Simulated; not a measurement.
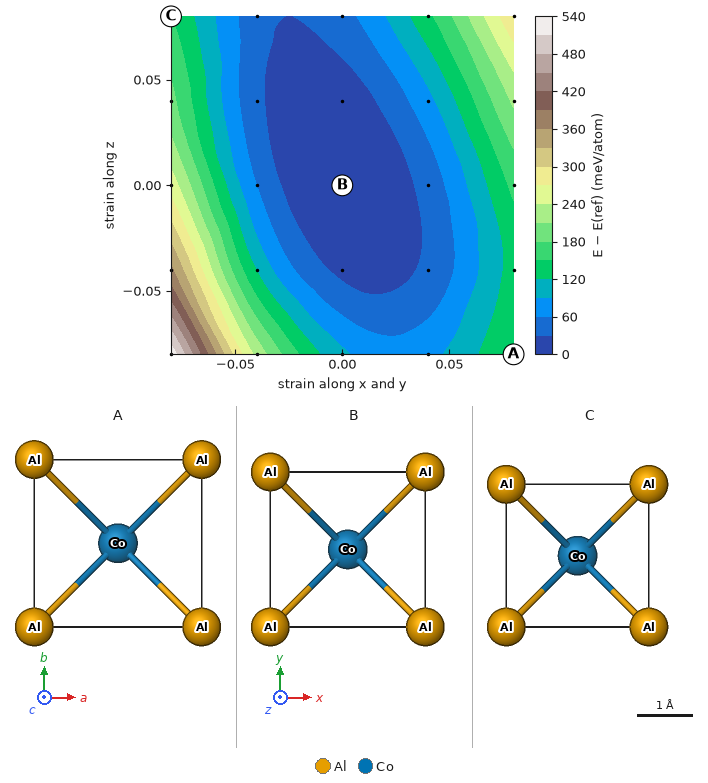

Crystalline AlCo (Pm-3m): the cell is strained equally along x and y and separately along z, with the atoms kept at their fractional coordinates. x, y and z are the Cartesian axes of the input. The map is interpolated between the computed points (dots). The lettered frames are marked on it. The picture is a ball-and-stick view of the cell of the calculation, seen along the c axis.

Computed with DFT PBEsol, scalar-relativistic, plane waves, PAW. Settings: plane-wave cutoff 420 eV; k-point mesh 16 × 16 × 16; occupations gaussian; smearing width 0.15 eV; no spin polarisation. Energies (free energies at the smearing named) are counted from the cell as listed in its source, which wasn't relaxed.

Q: Where is the lowest point of the map, and what else does it tell?

A: In pairs of (strain along x and y; strain along z): the lowest computed point lies at (0.000, 0.000) (0 meV/atom), the highest at (−0.080, −0.080) (529 meV/atom). The valley is tilted: raising the in-plane strain is made harder by raising the strain along z. Over the ranges scanned the energy rises more along the first axis, the in-plane strain. The pressure runs from −27.0 GPa at (0.080, 0.080) to 83.9 GPa at (−0.080, −0.080). The frames lie at A (0.080, −0.080): 151 meV/atom, B (0.000, 0.000): 0 meV/atom, C (−0.080, 0.080): 151 meV/atom.

The computed points:

Rows: strain along x and y; columns: strain along z; values in meV/atom.

|  | −0.080 | −0.040 | 0.000 | 0.040 | 0.080 |
| --- | --- | --- | --- | --- | --- |
| −0.080 | 529 | 366 | 257 | 189 | 151 |
| −0.040 | 231 | 119 | 60 | 37 | 42 |
| 0.000 | 96 | 22 | 0 | 13 | 50 |
| 0.040 | 81 | 37 | 42 | 81 | 142 |
| 0.080 | 151 | 132 | 157 | 215 | 295 |

Run times: 25 of the runs behind this (PBEsol single point; inputs of 2 atoms) took 2.5 to 9.1 s of wall time each (median 6.1 s), on one thread of Intel Xeon Platinum 8375C (Ice Lake). Launch command: `dft run input.yaml --threads 1 --pin off --max-ram 2560MiB --backend cpu --events-out ev --progress --plain --runs-dir out`. The hosts were shared, so the times are rough. The program was a development build.
